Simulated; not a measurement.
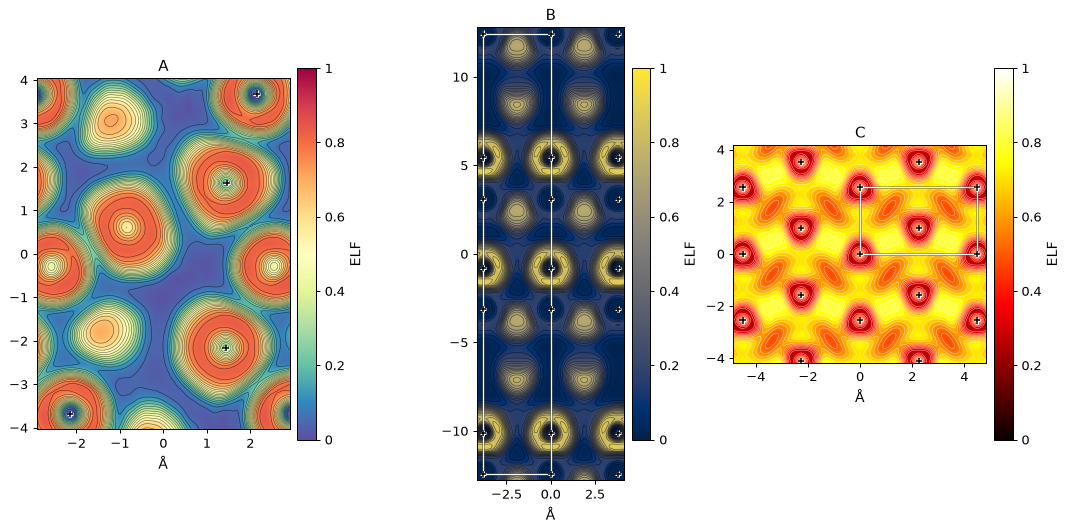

The electron localisation function of 3 systems, each on a plane through atoms (crosses mark nuclei in the plane).

Computed with an electronic-structure code, DFT, PBE, plane-wave PAW, default files, scalar-relativistic, frozen cores.

System 1: ZnS, the (100) plane of the conventional cell. Space group P6₃mc; a cell that goes back to a database of computed crystals (as listed there, or changed since), not necessarily the ambient phase; computed pressure about 2 GPa in this cell.

```yaml
crystal:
  lattice:
    - [3.80839, 0.00000, 0.00000]
    - [-1.90419, 3.29816, 0.00000]
    - [0.00000, 0.00000, 24.89096]
  atoms:
    - { symbol: Zn, position: [0.33333, 0.66667, 0.74991] }
    - { symbol: Zn, position: [0.33333, 0.66667, 0.12479] }
    - { symbol: Zn, position: [0.00000, 0.00000, 0.00004] }
    - { symbol: Zn, position: [0.66667, 0.33333, 0.87532] }
    - { symbol: Zn, position: [0.66667, 0.33333, 0.24991] }
    - { symbol: Zn, position: [0.33333, 0.66667, 0.37532] }
    - { symbol: Zn, position: [0.00000, 0.00000, 0.50004] }
    - { symbol: Zn, position: [0.66667, 0.33333, 0.62479] }
    - { symbol: S, position: [0.00000, 0.00000, 0.59371] }
    - { symbol: S, position: [0.66667, 0.33333, 0.96899] }
    - { symbol: S, position: [0.33333, 0.66667, 0.21850] }
    - { symbol: S, position: [0.66667, 0.33333, 0.34393] }
    - { symbol: S, position: [0.33333, 0.66667, 0.84393] }
    - { symbol: S, position: [0.33333, 0.66667, 0.46899] }
    - { symbol: S, position: [0.66667, 0.33333, 0.71850] }
    - { symbol: S, position: [0.00000, 0.00000, 0.09371] }
```

System 2: Si, the (010) plane of the conventional cell. Space group Imma; computed pressure about 16 GPa in this cell.

```
CELL_PARAMETERS angstrom
4.50200 0.00000 0.00000
0.00000 4.73700 0.00000
0.00000 0.00000 2.55000
ATOMIC_POSITIONS crystal
Si 0.00000 0.25000 0.05700
Si 0.50000 0.75000 0.55700
Si 0.50000 0.25000 0.44300
Si 0.00000 0.75000 0.94300
```

System 3: ZrO2, the (011̄) plane of the conventional cell. Space group P2₁/c; not relaxed (largest force 0.4 eV/Å); computed pressure about 7 GPa in this cell.

```
Zr O
1.0
     5.12000    0.00000    0.00000
     0.00000    5.21600    0.00000
    -0.82704    0.00000    5.21584
Zr O
4 8
Cartesian
  1.2375 0.2060 1.0880
  3.4690 2.8140 1.5199
  3.0554 5.0100 4.1278
  0.8240 2.4020 3.6959
  0.0840 1.7714 1.7630
  4.6225 4.3794 0.8450
  4.2090 3.4446 3.4529
  -0.3295 0.8366 4.3709
  1.9286 3.9678 2.5323
  2.7779 1.3598 0.0756
  2.3644 1.2482 2.6835
  1.5151 3.8562 5.1402
```

Which map belongs to which system?

Panel A is system 3, ZrO2: the plane holds Zr and O. Zr–O (2.16 Å): the ELF peaks at about 0.85 in the valence shell of O, 0.6 Å from its nucleus, and drops to about 0.20 between the two atoms (no localised pair shows between them). Panel B is system 1, ZnS: the plane holds Zn and S. Zn–S (2.34 Å): the ELF peaks at about 0.90 in the valence shell of S, 0.9 Å from its nucleus, and is about 0.55 at the midpoint. Panel C is system 2, Si: the plane holds Si. Si–Si (2.46 Å): the ELF peaks at about 0.80 between the atoms.

Time and hardware: 3 timed runs behind this (inputs of 2 to 16 atoms) took 6 to 66 s of wall time each, on one thread of Intel Xeon Platinum 8375C (Ice Lake). Launch command: `dft run input.yaml --threads 1 --pin off --max-ram 3072MiB --backend cpu --events-out ev --progress --plain --runs-dir out`. The hosts were shared, and the program was a development build.
